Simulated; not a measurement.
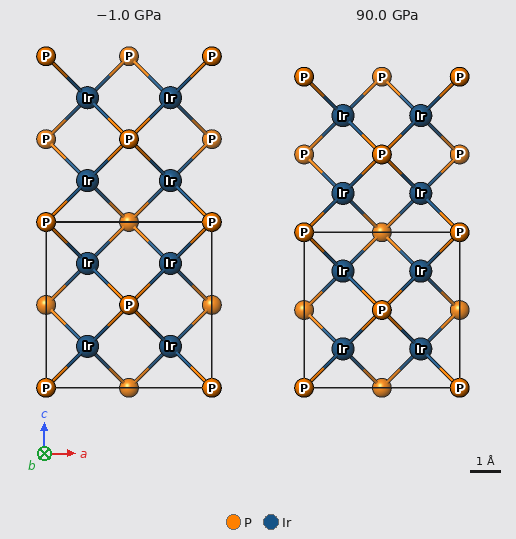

Crystalline PIr2 (set up in Fm-3m), relaxed (cell and atoms) at several target pressures. The picture shows the first and the last member. Style: ball-and-stick. Shown: the conventional cell (4 times the calculation's cell), repeated 1 × 1 × 2 with one cell outlined, along the b axis. Lengths and directions refer to the drawn axes.

Computed with an electronic-structure code: DFT PBEsol, scalar-relativistic, plane waves, PAW. Settings: plane-wave cutoff 420 eV; k-point mesh 14 × 14 × 14; occupations gaussian; smearing width 0.1 eV; no spin polarisation; cell and atoms relaxed; force threshold 0.008 eV/Å.

```json
{"pressure (GPa)": "−1.0", "volume (Å³/atom)": "14.160", "a (Å)": "5.539"}
{"pressure (GPa)": "0.0", "volume (Å³/atom)": "14.113", "a (Å)": "5.533"}
{"pressure (GPa)": "1.0", "volume (Å³/atom)": "14.068", "a (Å)": "5.527"}
{"pressure (GPa)": "4.0", "volume (Å³/atom)": "13.933", "a (Å)": "5.509"}
{"pressure (GPa)": "12.0", "volume (Å³/atom)": "?", "a (Å)": "?"}
{"pressure (GPa)": "25.0", "volume (Å³/atom)": "13.169", "a (Å)": "5.406"}
{"pressure (GPa)": "50.0", "volume (Å³/atom)": "12.493", "a (Å)": "5.312"}
{"pressure (GPa)": "90.0", "volume (Å³/atom)": "11.698", "a (Å)": "5.197"}
```

> Estimate the missing row from the others, and compare with the calculation.

Murnaghan's form V = V₀(1 + B′P/B₀)^(−1/B′), with V₀ = 14.113 Å³ from the row at zero pressure, fits the other rows with B₀ = 310 GPa and B′ = 4.37 (largest miss 0.004 Å³). At 12.0 GPa it gives 14.113 × (1 + 4.37 × 12.0/310)^(−1/4.37) = 13.617 Å³ per atom. The calculation gives 13.614 Å³/atom (a = 5.467 Å). The estimate is 0.003 Å³/atom too high. From the first member to the last: Ir–Ir 2.769 → 2.599 Å, Ir–P 2.398 → 2.250 Å.

The whole series:

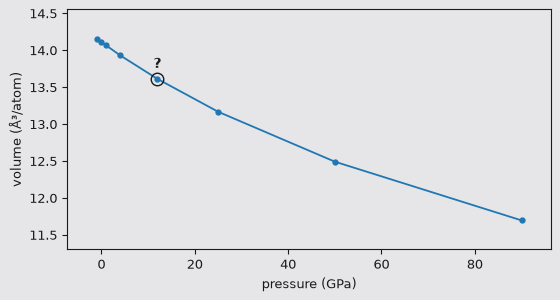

Whether another phase lies lower wasn't checked.

Timing: 8 of the runs behind this (inputs of 3 atoms) took 9.8 to 20 s of wall time each (median 18 s), on 1 to 4 threads of Arm Neoverse N1 or Arm Neoverse V2. Of these: PBEsol cell relaxation, 11 s on 4 threads. Launch command of the longest: `dft run input.yaml --threads 1 --pin off --max-ram 2560MiB --backend cpu --events-out ev --progress --plain --runs-dir out`. The hosts were shared, so the times are rough. The program was a development build.
